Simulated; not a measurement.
**MnHO2: single-point calculation (part 1 of 2)**

System: MnHO2 (Pnma, 16 atoms in the cell).
Method: DFT PBE+U, scalar-relativistic, plane waves, PAW, Ueff = 3.9 eV on Mn d, spin-polarised.

The structure derives from an entry of the Crystallography Open Database. Figures and captions count atoms from 1; the log counts them from 0 in places.

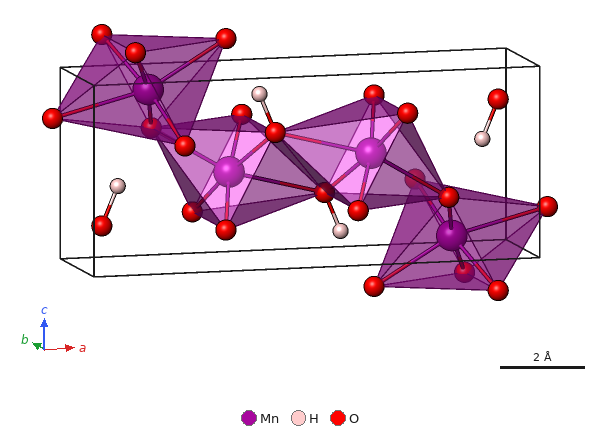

**Figure 1.** The input geometry (polyhedral view of the cell of the calculation, seen slightly off an axis; polyhedra are completed across the faces of the cell). An atom can appear more than once, as a periodic image.

**Input file**
```yaml
crystal:
  lattice:
    - [11.0273485354, 0.0, 0.0]
    - [0.0, 2.9381183641, 0.0]
    - [0.0, 0.0, 4.6114476419]
  atoms:
    - { symbol: Mn, position: [0.1404392859, 0.25, 0.9414482073], spin: 4.0 }
    - { symbol: Mn, position: [0.3595607141, 0.75, 0.4414482073], spin: 4.0 }
    - { symbol: Mn, position: [0.6404392859, 0.25, 0.5585517927], spin: 4.0 }
    - { symbol: Mn, position: [0.8595607141, 0.75, 0.0585517927], spin: -4.0 }
    - { symbol: H, position: [0.8901925944, 0.25, 0.6078134531] }
    - { symbol: H, position: [0.6098074056, 0.75, 0.1078134531] }
    - { symbol: H, position: [0.3901925944, 0.25, 0.8921865469] }
    - { symbol: H, position: [0.1098074056, 0.75, 0.3921865469] }
    - { symbol: O, position: [0.8148901145, 0.25, 0.3102651755] }
    - { symbol: O, position: [0.6851098855, 0.75, 0.8102651755] }
    - { symbol: O, position: [0.3148901145, 0.25, 0.1897348245] }
    - { symbol: O, position: [0.1851098855, 0.75, 0.6897348245] }
    - { symbol: O, position: [0.9259111904, 0.25, 0.8121080021] }
    - { symbol: O, position: [0.5740888096, 0.75, 0.3121080021] }
    - { symbol: O, position: [0.4259111904, 0.25, 0.6878919979] }
    - { symbol: O, position: [0.0740888096, 0.75, 0.1878919979] }
basis:
  ecutwfc: 420
  ecutrho_ratio: 4
kpoints:
  mp_grid: { grid: [2, 5, 3] }
hamiltonian:
  xc: pbe
  hubbard: { sites: [{ species: Mn, l: d, u_eff: 3.9 }] }
scf:
  occupations: { method: gaussian, width: 0.05 }
output:
  forces: true
  stress: true
  eigenvalues: true
  populations: true
  hubbard: { sites: [{ species: Mn, l: d }] }
magnetization:
  spin_polarized: true
```

Run on 8 threads of Intel Xeon @ 2.50GHz (Skylake/Cascade Lake), 189 GiB of memory available, shared host.

Launched with:
```bash
dft run input.yaml --threads 8 --pin off --max-ram 22528MiB --backend cpu --events-out ev --progress --plain --runs-dir out
```

**What the program printed**
```
Mn: projections on atomic orbitals take those of the free atom [Ne] 3s2 3p6 3d5 4s2, of charge +0.00 (hamiltonian.pseudopotentials.projection_atoms); the dataset's partial waves leave at most 9.0e-7 of an orbital's norm unspanned inside its sphere
H: projections on atomic orbitals take those of the free atom 1s1, of charge +0.00 (hamiltonian.pseudopotentials.projection_atoms); the dataset's partial waves leave at most 1.2e-11 of an orbital's norm unspanned inside its sphere
O: projections on atomic orbitals take those of the free atom [He] 2s2 2p4, of charge +0.00 (hamiltonian.pseudopotentials.projection_atoms); the dataset's partial waves leave at most 1.9e-8 of an orbital's norm unspanned inside its sphere
Engine: dft, x86_64-unknown-linux-gnu
Pseudopotentials: kind: paw
Pseudopotential: Mn, paw, valence charge 15, recommended cutoff 420 eV (normal), Mn.paw
Pseudopotential: H, paw, valence charge 1, recommended cutoff 420 eV (normal), H.paw
Pseudopotential: O, paw, valence charge 6, recommended cutoff 420 eV (normal), O.paw
Functional definition: PBE
  parameter kappa = 0.804
  parameter beta = 0.06672455060314922
  exchange = pbe_x(kappa = kappa, mu = beta*pi^2/3)
  correlation = pbe_c(beta = beta)
Crystal: 16 atoms, lattice volume = 149.409 Å³
Basis set: ecut = 420 eV, 2891 PW (Γ), exchange–correlation on 150×40×64 points (8 copies of the dense FFT grid, shifted against one another)
Bands: 80, of which v1, the nominal top of the filled ones, is band 56 counted from 1 (55 counted from 0)
Symmetry: 2 space group operations
Space group: Pm (ITA 6), of the structure as read, at distance tolerance 5.3e-5 Å
Magnetic group: BNS 6.18 (UNI 25), of the structure as read, at distance tolerance 5.3e-5 Å
k-points: 12 of 30 (time reversal used)
Non-local potential: Mn, projectors of the file, l = 0: 3, l = 1: 2, l = 2: 3, l = 3: 1
Non-local potential: H, projectors of the file, l = 0: 2, l = 1: 1
Non-local potential: O, projectors of the file, l = 0: 2, l = 1: 2, l = 2: 1
PAW form: soft (Blöchl's): semilocal exchange-correlation on the pseudo side does not see the compensation charge
PAW one-centre angular grid: Mn, 590 points (default); XC on 64 Gauss nodes
PAW one-centre angular grid: H, 110 points (default); XC on 64 Gauss nodes
PAW one-centre angular grid: O, 110 points (default); XC on 64 Gauss nodes
Initial density: superposition of atomic densities (chi_scale 0.1, normalization cell, long waves kept (reshape's long-wave potential 0.09 eV rms))
Starting moments: Σ|m| = 16 μB on 4 of 16 sites
Initial wavefunctions: pseudopotential atomic-orbital guess
Functional: x = pbe(κ = 0.804, μ = 0.2195149727645171), c = pbe(β = 0.06672455060314922)
SCF iter   1: F=—  HF=-20203.613848 eV  |F-HF|=—  |Δ(HF+E_count)|=         —  Δρ=1.24e-1 (↑1.24e-1 ↓1.13e-1)  dr2=8.40e1  dr2_m=4.93e-1  M=7.741 μB ∫|m|=15.627 μB  β_m=1.00  ethr=3.10e-3  ⟨swp⟩=5.6  Hψ=6791  notcnv=0  defer=38
preconditioner: auto → Kerker (q_TF=auto, 2.600 Å⁻¹)  [metal: Δε(μ)=0.023 eV  Ē_g=12.779 eV  σ=0.050 eV  W_gap=0.25  n_scr=44 (ndim 8)  ℏωp=27.2 eV  f_vac=0.007  D(μ)=5.01/eV (n_scr^D=32)]
spin=Collinear: Kerker preconditioning applied to the charge; magnetization (m = ρ↑ − ρ↓) channel mixes plain (no charge-response kernel on spin).
SCF iter   2: F=—  HF=-20194.544811 eV  |F-HF|=—  |Δ(HF+E_count)|=    9.07e0  Δρ=5.18e-2 (↑5.18e-2 ↓4.37e-2)  dr2=7.23e0  dr2_m=1.78e0  M=8.000 μB ∫|m|=17.394 μB  β_m=1.00  ethr=3.10e-3  ⟨swp⟩=3.0  Hψ=4053  notcnv=0  defer=324
preconditioner: auto → Resta (q_TF=auto, 2.600 Å⁻¹)  ε∞=5.1  [insulator: Δε(μ)=0.400 eV  Ē_g=13.424 eV  σ=0.050 eV  W_gap=1.00  n_scr=44 (ndim 8)  ℏωp=27.2 eV  f_vac=0.003  D(μ)=0.00/eV (n_scr^D=0)  ε∞_Penn≈5.1]
spin=Collinear: Resta preconditioning applied to the charge; magnetization (m = ρ↑ − ρ↓) channel mixes plain (no charge-response kernel on spin).
SCF iter   3: F=—  HF=-20193.677263 eV  |F-HF|=—  |Δ(HF+E_count)|=   8.68e-1  Δρ=2.24e-2 (↑2.24e-2 ↓2.02e-2)  dr2=3.07e0  dr2_m=4.20e-2  M=8.000 μB ∫|m|=17.533 μB  β_m=1.00  ethr=3.10e-3  ⟨swp⟩=2.8  Hψ=3164  notcnv=0  defer=324
SCF iter   4: F=—  HF=-20193.775462 eV  |F-HF|=—  |Δ(HF+E_count)|=   9.82e-2  Δρ=1.12e-2 (↑1.12e-2 ↓9.62e-3)  dr2=5.34e-1  dr2_m=9.95e-3  M=8.000 μB ∫|m|=17.483 μB  β_m=0.30  ethr=2.74e-3  ⟨swp⟩=2.7  Hψ=2774  notcnv=0  defer=324
Mixer restart at iter 4: flushing history
spin-set hold released at iteration 4 (site moments contracting): the magnetisation degrees of freedom join the quasi-Newton model from the next iteration; the mixer history was flushed
SCF iter   5: F=—  HF=-20194.126261 eV  |F-HF|=—  |Δ(HF+E_count)|=   3.51e-1  Δρ=9.89e-3 (↑9.89e-3 ↓7.75e-3)  dr2=3.34e-1  dr2_m=1.51e-2  M=8.000 μB ∫|m|=17.402 μB  β_m=0.65  ethr=4.77e-4  ⟨swp⟩=2.2  Hψ=2379  notcnv=0  defer=322
SCF iter   6: F=—  HF=-20194.649159 eV  |F-HF|=—  |Δ(HF+E_count)|=   5.23e-1  Δρ=7.11e-3 (↑6.72e-3 ↓7.11e-3)  dr2=2.22e-1  dr2_m=4.02e-3  M=8.000 μB ∫|m|=17.166 μB  β_m=0.59  ethr=2.98e-4  ⟨swp⟩=3.8  Hψ=4126  notcnv=0  defer=339
SCF iter   7: F=—  HF=-20194.637848 eV  |F-HF|=—  |Δ(HF+E_count)|=   1.13e-2  Δρ=3.30e-3 (↑3.30e-3 ↓2.45e-3)  dr2=1.99e-2  dr2_m=7.56e-3  M=8.000 μB ∫|m|=17.034 μB  β_m=0.79  ethr=1.98e-4  ⟨swp⟩=3.0  Hψ=2984  notcnv=0  defer=346
SCF iter   8: F=—  HF=-20194.651686 eV  |F-HF|=—  |Δ(HF+E_count)|=   1.38e-2  Δρ=1.28e-3 (↑1.28e-3 ↓1.01e-3)  dr2=4.64e-3  dr2_m=6.86e-4  M=8.000 μB ∫|m|=16.933 μB  β_m=0.81  ethr=1.78e-5  ⟨swp⟩=2.3  Hψ=2694  notcnv=0  defer=347
SCF iter   9: F=—  HF=-20194.653505 eV  |F-HF|=—  |Δ(HF+E_count)|=   1.82e-3  Δρ=7.85e-4 (↑6.94e-4 ↓7.85e-4)  dr2=2.69e-3  dr2_m=8.05e-5  M=8.000 μB ∫|m|=16.893 μB  β_m=0.73  ethr=4.14e-6  ⟨swp⟩=2.2  Hψ=2756  notcnv=0  defer=349
SCF iter  10: F=—  HF=-20194.653257 eV  |F-HF|=—  |Δ(HF+E_count)|=   2.48e-4  Δρ=2.62e-4 (↑2.62e-4 ↓1.70e-4)  dr2=1.55e-4  dr2_m=2.85e-5  M=8.000 μB ∫|m|=16.881 μB  β_m=0.69  ethr=2.40e-6  ⟨swp⟩=2.1  Hψ=2476  notcnv=0  defer=349
SCF iter  11: F=—  HF=-20194.653293 eV  |F-HF|=—  |Δ(HF+E_count)|=   3.57e-5  Δρ=1.05e-4 (↑9.70e-5 ↓1.05e-4)  dr2=4.05e-5  dr2_m=2.29e-6  M=8.000 μB ∫|m|=16.874 μB  β_m=0.61  ethr=1.39e-7  ⟨swp⟩=2.3  Hψ=2881  notcnv=0  defer=345
SCF iter  12: F=—  HF=-20194.653294 eV  |F-HF|=—  |Δ(HF+E_count)|=   1.57e-6  Δρ=4.37e-5 (↑4.37e-5 ↓3.25e-5)  dr2=5.59e-6  dr2_m=3.73e-7  M=8.000 μB ∫|m|=16.873 μB  β_m=0.76  ethr=3.61e-8  ⟨swp⟩=2.2  Hψ=2572  notcnv=0  defer=344
SCF iter  13: F=—  HF=-20194.653297 eV  |F-HF|=—  |Δ(HF+E_count)|=   2.08e-6  Δρ=2.12e-5 (↑2.12e-5 ↓1.84e-5)  dr2=1.83e-6  dr2_m=6.44e-8  M=8.000 μB ∫|m|=16.873 μB  β_m=0.88  ethr=4.99e-9  ⟨swp⟩=2.0  Hψ=2254  notcnv=0  defer=344
SCF iter  14: F=—  HF=-20194.653297 eV  |F-HF|=—  |Δ(HF+E_count)|=   9.51e-7  Δρ=9.45e-6 (↑9.45e-6 ↓5.68e-6)  dr2=2.89e-7  dr2_m=9.91e-9  M=8.000 μB ∫|m|=16.873 μB  β_m=0.82  ethr=1.63e-9  ⟨swp⟩=2.0  Hψ=2635  notcnv=0  defer=344
SCF iter  15: F=—  HF=-20194.653297 eV  |F-HF|=—  |Δ(HF+E_count)|=   1.85e-8  Δρ=5.01e-6 (↑5.01e-6 ↓4.90e-6)  dr2=1.11e-7  dr2_m=4.01e-9  M=8.000 μB ∫|m|=16.873 μB  β_m=0.74  ethr=8.93e-11  ⟨swp⟩=12.2  Hψ=9902  notcnv=0
SCF iter  16: F=-20194.653297 eV  HF=-20194.653297 eV  |F-HF|=1.31e-8  |Δ(HF+E_count)|=   6.10e-9  Δρ=2.22e-6 (↑2.22e-6 ↓2.11e-6)  dr2=2.69e-8  dr2_m=4.60e-10  M=8.000 μB ∫|m|=16.873 μB  ethr=8.93e-11  ⟨swp⟩=4.9  Hψ=6083  notcnv=0
SCF 1 converged in 16 iterations: F = -20194.653297 eV  dr2 = 2.69e-8
  greatest PAW one-centre occupation: 1.001 electrons in one spin orbital (limit 2), on the Mn atom at site 1 (counted from 0), in its partial waves of l = 1
```

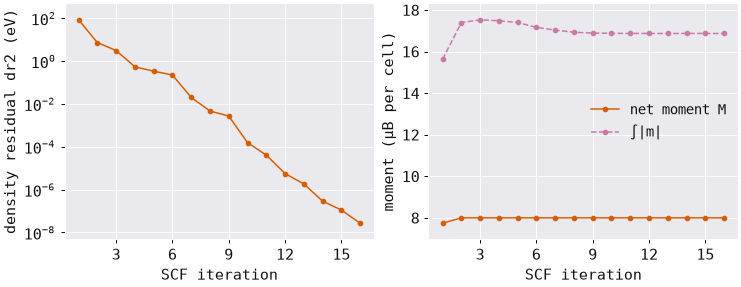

**Figure 2.** Convergence of the self-consistent field: density residual dr2 and magnetic moment against the SCF iteration. The residual falls at every step. The net moment goes from 7.7 to 8.0 μB per cell.

```
SCF converged after 16 iterations
Magnetization: 8.0000 μB (60.0000 up, 52.0000 down)
Absolute magnetization: 16.8924 μB (∫|ρ↑−ρ↓|, with the PAW one-centre terms)
Spin contamination: 4.2699 ħ² per cell (⟨S²⟩ above its minimum at these occupations)
Per-site moments (μB) at R_I (Å): [(3.4247719578537223, 0.7986066986013053), (3.4328847036590733, 0.7986066986013054), (3.385296720133775, 0.7986066986013054), (-3.374178846712687, 0.7986066986013052), (-0.00320039374516421, 0.4212113719027011), (0.004468275276014162, 0.421211371902701), (0.004741736553489519, 0.4212113719027011), (0.003436784280887107, 0.4212113719027008), (0.08624045059997353, 0.6615808354438559), (-0.08677602267354034, 0.6615808354438562), (-0.0385027791680472, 0.6615808354438562), (-0.037236426079504274, 0.6615808354438563), (0.03248739559370387, 0.4212113719027011), (-0.01081664046889392, 0.421211371902701), (-0.010104868121322996, 0.4212113719027011), (-0.031932477201675157, 0.4212113719027008)]
Free energy (F): -20194.653297 eV
Harris-Foulkes:  -20194.653297 eV  (|F-HF|=1.31e-8)
Internal energy: -20194.653297 eV  (E = F + TS)
E sigma→0 (E₀):  -20194.653297 eV
Fermi energy:    8.134439 eV
--- Per-component energies (eV) ---
  E_band       = -1495.201328
  E_kinetic    = 2638.192361
  E_local      = -12891.745099  (includes V_loc(G=0)·N_el)
  E_nonlocal   = 1372.054141
  E_hartree    = 5130.325671
  E_xc         = -1070.300055
  E_vxc        = -1367.338430  (∫ρ·V_xc dr)
  E_hubbard    = 5.710192  (on-site DFT+U / exact-exchange correction)
  E_vhub       = -27.785603  (the Hubbard potential's part of the band-sum identity)
  E_paw        = -6468.959667  (= ΣΔE_a)
  E_vpaw       = -1479.248352  (= ΣTr[D̂ρ^β])
  E_aug_tail   = 0.015152  (compensation charges beyond the density's cutoff)
  E_ewald      = -8909.945993
  E_smearing   = -0.000000  (= −TS)
  E_closure    = 0.000000  (closes the sum)
  Σ components = -20194.653297   (vs F -20194.653297, Δ=0.00e0)
--- Forces (eV/Å), atoms counted from 1 ---
  atom   1  Mn    -0.00527861     0.00000000     0.01925507
  atom   2  Mn    -0.00427481     0.00000000    -0.00707826
  atom   3  Mn     0.13352703     0.00000000     0.12922504
  atom   4  Mn    -0.11997330     0.00000000     0.10531381
  atom   5  H     -0.00347484     0.00000000    -0.00251788
  atom   6  H      0.00954380     0.00000000    -0.00947877
  atom   7  H     -0.00075128     0.00000000     0.00449525
  atom   8  H     -0.00455621     0.00000000    -0.00053789
  atom   9  O      0.15941715     0.00000000    -0.14767221
  atom  10  O     -0.16520744     0.00000000    -0.14791553
  atom  11  O      0.00695118     0.00000000     0.00767196
  atom  12  O      0.00499333     0.00000000     0.00786448
  atom  13  O     -0.02155500     0.00000000     0.05111808
  atom  14  O     -0.02325837     0.00000000     0.02458692
  atom  15  O     -0.00341876     0.00000000    -0.00503974
  atom  16  O      0.03731795     0.00000000    -0.02928686
  max |Σ_I F_I| component: 3.48e-6 eV/Å
--- Stress (GPa, compression-positive) ---
        0.138455       0.000000       0.052947
        0.000000      -1.208459       0.000000
        0.052948       0.000000      -0.587952
  P = ⅓ Tr σ = -0.5527 GPa (-5.527 kbar)
--- Band table (eV; the first three rows and the last of 24) ---
```

Run time: the PBE+U single point behind this (16 atoms in its input) needed 12 s of wall time on 8 threads of Intel Xeon at 2.5 GHz (Skylake/Cascade Lake). The machine was shared, so the time is rough. The program was a development build.
